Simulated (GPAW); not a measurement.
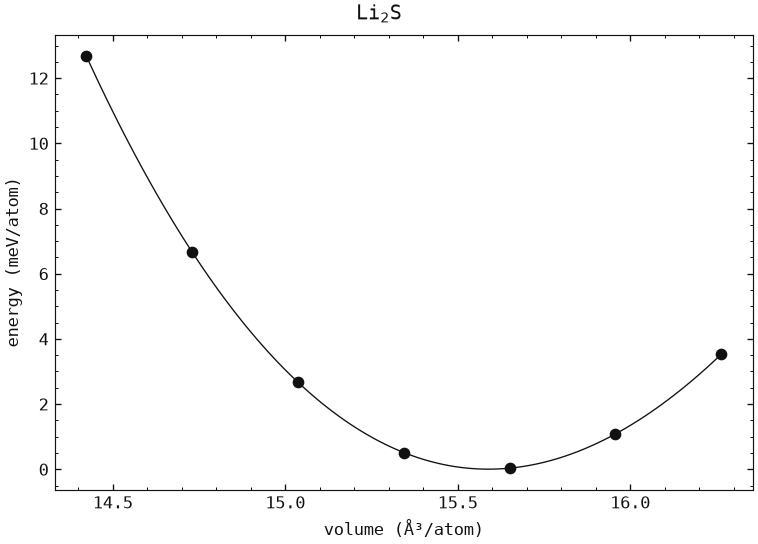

Plotted: energy against volume for Li₂S, space group Fm-3m (No. 225).

The given structure:
```xyz
3
Lattice="0.0000 2.8445 2.8445 2.8445 0.0000 2.8445 2.8445 2.8445 0.0000" Properties=species:S:1:pos:R:3 pbc="T T T"
S     0.0000    0.0000    0.0000
Li    4.2668    4.2668    4.2668
Li    1.4223    1.4223    1.4223
```

Calculation (GPAW 26.7.0): PAW DFT in plane waves, on a grid or in atomic orbitals, no spin polarisation; energies at scaled volumes of the given cell, shape and fractions fixed, counted from the fit's minimum, third-order Birch-Murnaghan fit. Level: r2SCAN.

- k mesh: 8×8×8
- occupations: Fermi–Dirac
- smearing width: 0.05 eV
- potentials: GPAW PAW data sets (gpaw data 1.2.1)
- wave cutoff: 800 eV
- program settings: basis pw

This calculation gives: equilibrium volume 15.59 Å³/atom and bulk modulus 41.3 GPa.

Now the level changes from r2SCAN to LDA. What happens?

The equilibrium volume falls from 15.59 to 14.66 Å³/atom (−6.0 %) and the bulk modulus rises from 41.3 to 46.1 GPa (+12 %).

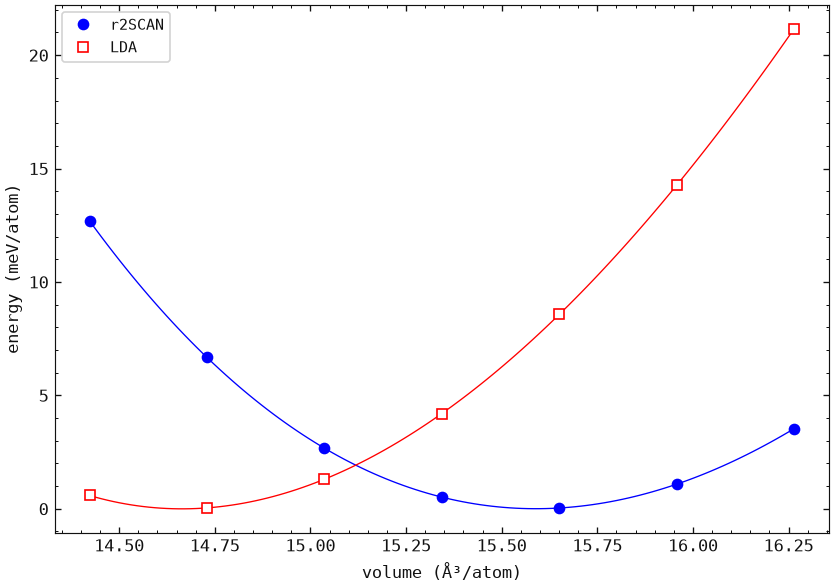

The two results together.

For r2SCAN, limits of the calculation: the fit and the printed pressures may not fully agree, or the minimum may lie near the end of the range.

V0 and the bulk modulus come from third-order Birch–Murnaghan fits.

Wall-clock times with 3 atoms in the input: LDA equation of state, 1.8 min; r2SCAN equation of state, 6.7 min. They ran on one thread of Arm Neoverse V1. The times give a sense of scale, and aren't a controlled comparison. The hosts were shared, so the times are rough.
